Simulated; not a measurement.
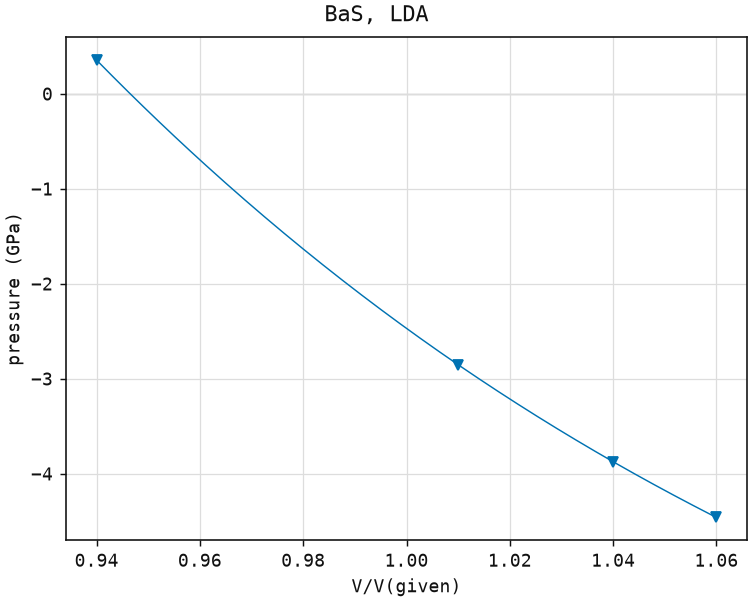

Computed with an electronic-structure code: periodic Kohn-Sham DFT of a crystal at fixed atoms, scaled to the stated factor times the given cell; pressure positive in compression. Level: LDA.

- method: all-electron PAW
- relativity: scalar
- k mesh: 7×7×7
- occupations: Fermi–Dirac
- smearing width: 0.01 eV
- nucleus: Gaussian

Cell as given: a = 4.517 Å, b = 4.517 Å, c = 4.517 Å, α = 60.00°, β = 60.00°, γ = 60.00°; 2 atoms.

Figure. Pressure against V/V(given) for BaS, space group Fm-3m (No. 225).

V(given) is 32.57 Å³/atom.

The pressure falls from 0.353 GPa at V/V(given) 0.94 to −4.462 GPa at 1.06, and changes sign near 0.95.

Keep in mind: no spin-orbit coupling on heavy atoms.

Timing: 4 timed runs behind this (inputs of 2 atoms) took 2 to 2.4 s of wall time each, on one thread of AMD EPYC 9R45 (Zen 5). The hosts were shared, and the program was a development build.
